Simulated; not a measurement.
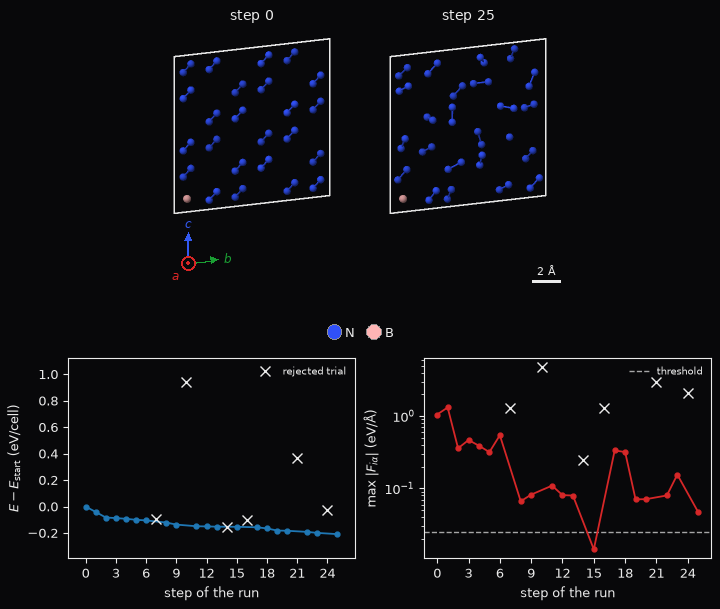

First and last geometry of a relaxation of a defect cell of composition BN48, with the history of the run. Style: ball-and-stick. Shown: the cell of the calculation, along the a axis.

Case: B interstitial, charge +0, atoms relaxed at the host's cell.

Computed with DFT PBEsol, scalar-relativistic, plane waves, PAW. Settings: plane-wave cutoff 420 eV; k-point mesh 2 × 2 × 2; occupations gaussian; smearing width 0.01 eV; mesh shifted by (0.5, 0.5, 0.5); collinear spin; atoms relaxed in a fixed cell; force threshold 0.025 eV/Å; at most 45 steps.

**Did the run converge, and what did it change?**

The run was cut off at its time limit before the relaxation converged, so the last structure is only a point on the way. Over 19 accepted moves (25 points after the start) the energy falls by 0.208 eV per cell of the calculation. The largest force component goes from 1.1 to 0.047 eV/Å. The line search rejected the trial steps at points 7, 10, 14, 16, 21, 24 of the run, counted from 0. The forces were under the threshold at step 15 (counted from 0), but the run went on from there. The largest moves, 0.57 Å, are those of N atoms. B stays in place. The cell stays as it was.

The PBEsol relaxation behind this (49 atoms in its input) was stopped at its time limit after 10 min of wall time on 4 threads of AMD EPYC 9R45 (Zen 5), with a peak memory of 4.5 GiB. Command: `dft run input.yaml --threads 4 --pin off --max-ram 6144MiB --backend cpu --events-out ev --progress --plain --runs-dir out`. The machine was shared, and the program was a development build.
